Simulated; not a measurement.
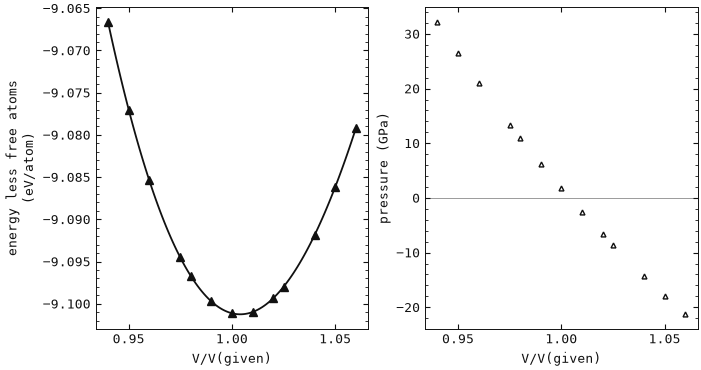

Plotted: energy less free atoms and pressure against V/V(given) for C, space group Fd-3m (No. 227).

Cell as given: a = 2.522 Å, b = 2.522 Å, c = 2.522 Å, α = 60.00°, β = 60.00°, γ = 60.00°; 2 atoms.

Calculation: periodic Kohn-Sham DFT of a crystal at fixed atoms, scaled to the stated factor times the given cell; pressure positive in compression, energy less spherical unpolarised free atoms. Level: PBE.

- method: all-electron LAPW
- relativity: scalar
- k mesh: 20×20×20
- occupations: Fermi–Dirac
- smearing width: 0.08 eV
- basis error target: 0.5 (meV/atom)
- nucleus: Gaussian

V(given) is 5.67 Å³/atom.

The numbers behind the figure:

```
V/V(given)  energy less free atoms (eV/atom)  pressure (GPa)
     0.940                           -9.0666            32.2
     0.950                           -9.0770            26.5
     0.960                           -9.0854            21.1
     0.975                           -9.0945            13.4
     0.980                           -9.0967            11.0
     0.990                           -9.0997             6.2
     1.000                           -9.1011             1.7
     1.010                           -9.1010            -2.6
     1.020                           -9.0993            -6.7
     1.025                           -9.0980            -8.6
     1.040                           -9.0919           -14.3
     1.050                           -9.0862           -17.9
     1.060                           -9.0792           -21.3
```

Run times: 13 timed runs behind this (inputs of 2 atoms) needed 9.8 to 12 s of wall time each (median 11 s), on one thread of Intel Xeon Platinum 8488C (Sapphire Rapids). Launch command: `dft run input.yaml --threads 1 --pin off --max-ram 3072MiB --backend cpu --events-out ev --progress --plain --runs-dir out`. The hosts were shared with other jobs. The program was a development build.
